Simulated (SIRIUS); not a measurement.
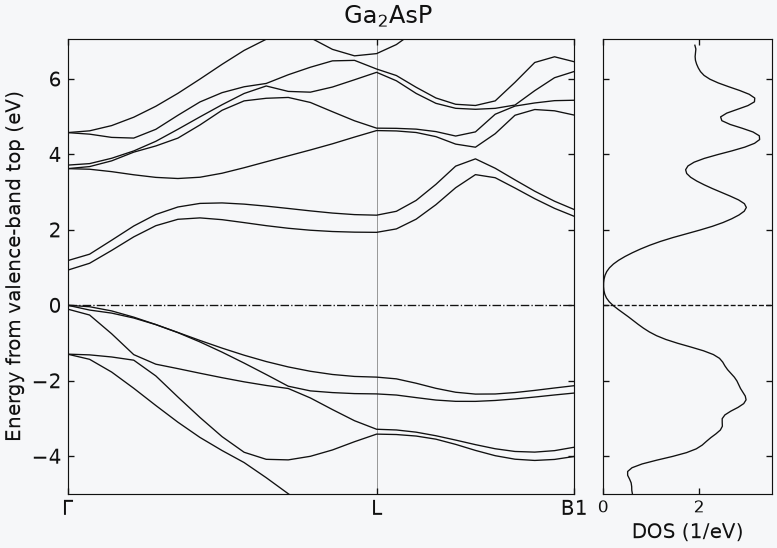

Write a caption that states what the plot shows.

Band structure and density of states of Ga2AsP, space group R3m, 4 atoms in the primitive cell (a = 3.930 Å, c = 19.252 Å (hexagonal axes)). Level of theory: PBEsol, all-electron FP-LAPW, no spin polarisation, no spin-orbit coupling, 8×8×8 k mesh; code SIRIUS 7.12.0. Energies are counted from the top of the valence band. The DOS curve is built from the levels of the k mesh with Gaussians 0.55 eV wide, which also blur the band edges; ripples of that width can come from the mesh.

A semiconductor. The gap along this path is 0.93 eV and direct: both edges lie at Γ. Two bands meet at the valence-band top at Γ: it is doubly degenerate (spin aside). The next level lies only 0.10 eV lower. The top valence band spans 2.4 eV and the lowest conduction band 2.5 eV. The direct gaps are 3.84 eV at L, 0.93 eV at Γ and 4.49 eV at B1.

Spin-orbit coupling is left out, which matters for As. LDA, GGA and most meta-GGA functionals understate gaps. The cell comes from a database of computed structures, and whether it is the stable form of this composition wasn't checked. In reduced coordinates of the cell that was run, L is (0.5, 0, 0) and B1 is (0.5, 0.188, −0.188).

The PBEsol band structure behind this (4 atoms in its input) needed 7.8 min (wall time) on one thread of Arm Neoverse V2. The host was shared, so the time is rough.
